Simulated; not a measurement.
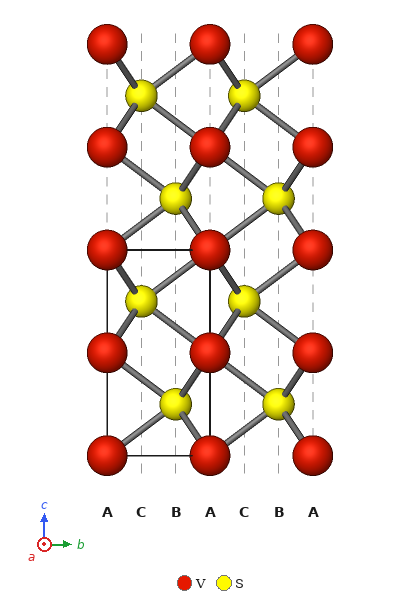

Projection along an edge of the hexagonal mesh, stacking direction c upwards. The dashed lines mark the three columns A (0, 0), B (1/3, 2/3) and C (2/3, 1/3). The sequence starts with the first layer at or above the cell's origin.

The compound is VS, taken as a calculation's input that goes back to an entry of the Crystallography Open Database (an earlier step may have relaxed or displaced it).

### List the layers of one repeat.

V(A) – S(B) – V(A) – S(C) (four layers in 5.79 Å).

### How are the S layers alone stacked?

S layers alone: BC, the hexagonal close-packed type.

### Which positions between or in the S layers do the other atoms fill?

V: two octahedral sites, counted in one hexagonal cell.

Heights of the layers:

| layer | atoms (column) | height (Å) | to next (Å) |
| --- | --- | --- | --- |
| 1 | V(A) | 0.00 | 1.45 |
| 2 | S(B) | 1.45 | 1.45 |
| 3 | V(A) | 2.89 | 1.45 |
| 4 | S(C) | 4.34 | 1.45 |

The calculation behind this (4 atoms in its input) took 3.9 min of wall time on one thread (processor not recorded). The program was a development build.
